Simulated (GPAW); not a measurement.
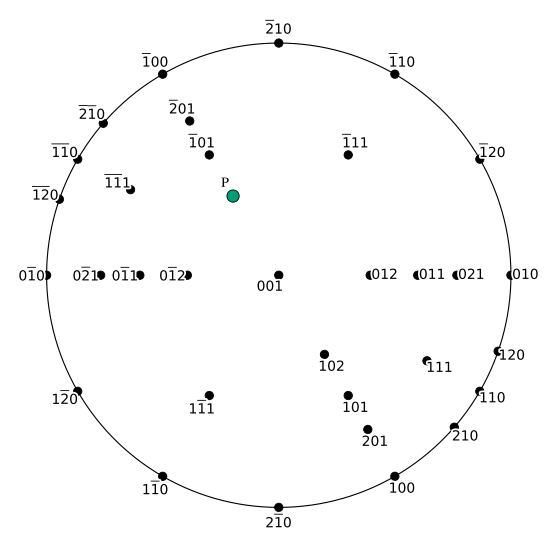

For Ti2O, an entry of the Crystallography Open Database, as set up for an electronic-structure calculation: stereographic projection of plane normals (upper hemisphere) centred on (0 0 1). All values are computed from the atomic coordinates in the standard setting (tolerance 0.002 Å).

a = 2.919 Å, b = 2.919 Å, c = 4.713 Å, α = 90.00°, β = 90.00°, γ = 120.00°.

> Index the pole marked P.

P is (−1 0 2), in four indices (−1 0 1 2), 43.0° from the centre.

> What is the angle between the normals of (1 −1 1) and (0 −1 0), and what are their d_hkl = 1/|g|?

63.9°; d = 2.228 Å and 2.528 Å.

Timing: a run of the PBE single point behind this (3 atoms in its input) needed 42 s on one thread of Intel Xeon Platinum 8488C (Sapphire Rapids). The host was shared, so the time is rough.
